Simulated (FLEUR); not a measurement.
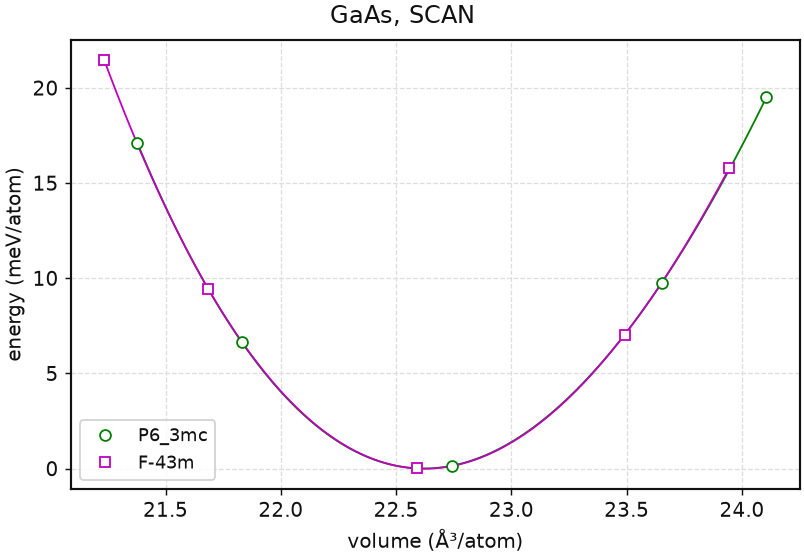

How it was computed, with FLEUR MaX-R8.1 (later development tree): all-electron LAPW DFT, no spin polarisation; energies at scaled volumes of the given cell, shape and fractions fixed, counted from the fit's minimum, third-order Birch-Murnaghan fit. Level: SCAN.

- occupations: Fermi–Dirac
- smearing width: 0.05 eV
- potentials: all electron

Energy against volume, with one curve for each structure, for GaAs. Each energy curve has its own zero, so the curves don't rank the structures.

Settings that differ: P6_3mc: k mesh 8×8×4; F-43m: k mesh 8×8×8.

The fitted equilibrium volumes, smallest first, are P6_3mc 22.620, F-43m 22.624 Å³/atom. The fitted bulk moduli, smallest first, are P6_3mc 72.2, F-43m 72.3 GPa.

Limits of the calculation: the atomic fractions, and in a volume scan the shape, are frozen while scaling, which makes layered, chain and framework solids too stiff.
